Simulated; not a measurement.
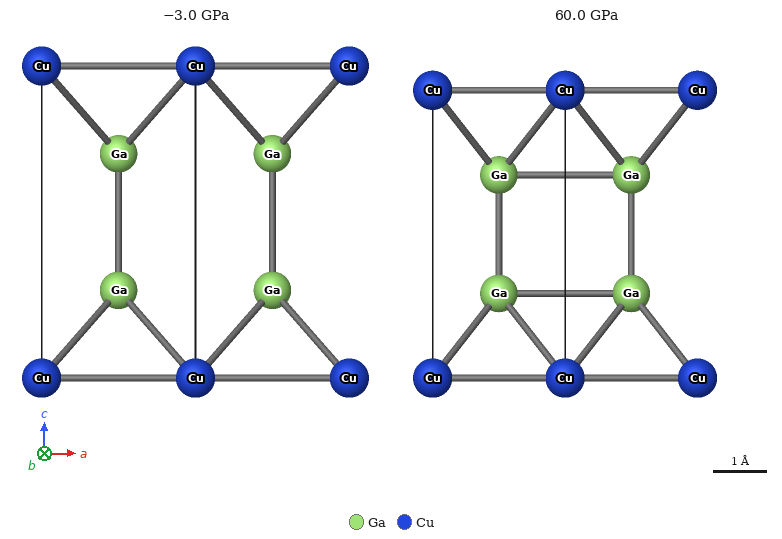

Solid Ga2Cu (set up in P4/mmm), relaxed (cell and atoms) at several target pressures. The picture shows the first and the last member. A ball-and-stick model of the cell of the calculation, repeated 2 × 1 × 1 with one cell outlined, seen along the b axis.

Computed with an electronic-structure code: DFT PBE, scalar-relativistic, plane waves, PAW. Settings: plane-wave cutoff 420 eV; k-point mesh 14 × 14 × 8 at −3.0 to 8.0, 16 × 16 × 8 at 15.0 to 60.0 GPa; occupations gaussian; smearing width 0.1 eV; no spin polarisation; cell and atoms relaxed; force threshold 0.008 eV/Å.

```json
{"pressure (GPa)": "−3.0", "volume (Å³/atom)": "16.656", "a (Å)": "2.909", "c (Å)": "5.903"}
{"pressure (GPa)": "0.0", "volume (Å³/atom)": "15.935", "a (Å)": "2.860", "c (Å)": "5.845"}
{"pressure (GPa)": "3.0", "volume (Å³/atom)": "15.375", "a (Å)": "2.821", "c (Å)": "5.797"}
{"pressure (GPa)": "8.0", "volume (Å³/atom)": "14.641", "a (Å)": "2.765", "c (Å)": "5.746"}
{"pressure (GPa)": "15.0", "volume (Å³/atom)": "?", "a (Å)": "?", "c (Å)": "?"}
{"pressure (GPa)": "30.0", "volume (Å³/atom)": "12.752", "a (Å)": "2.622", "c (Å)": "5.564"}
{"pressure (GPa)": "60.0", "volume (Å³/atom)": "11.381", "a (Å)": "2.504", "c (Å)": "5.443"}
```

One row is withheld. What does the calculation give there?

Murnaghan's form V = V₀(1 + B′P/B₀)^(−1/B′), with V₀ = 15.935 Å³ from the row at zero pressure, fits the other rows with B₀ = 77.3 GPa and B′ = 4.47 (largest miss 0.029 Å³). At 15.0 GPa it gives 15.935 × (1 + 4.47 × 15.0/77.3)^(−1/4.47) = 13.857 Å³ per atom. The calculation gives 13.890 Å³/atom (a = 2.712 Å, c = 5.667 Å). The estimate is 0.033 Å³/atom too low. From the first member to the last: Ga–Ga 2.909 → 2.504 Å, Cu–Cu 2.909 → 2.504 Å, Ga–Ga 2.582 → 2.242 Å.

The whole series:

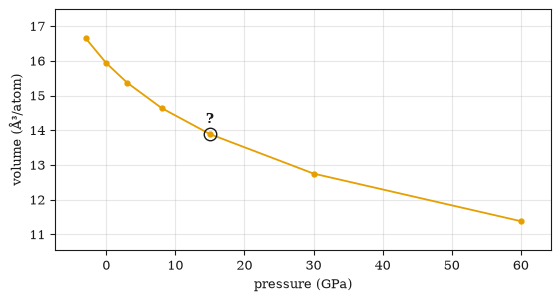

Cost: 7 of the runs behind this (inputs of 3 atoms) took 37 s to 2.5 min of wall time each (median 1.8 min), on one thread of Intel Xeon Platinum 8488C (Sapphire Rapids), where recorded. Among them: PBE cell relaxation, 37 s. Some hosts were shared, so the times are rough. The program was a development build.
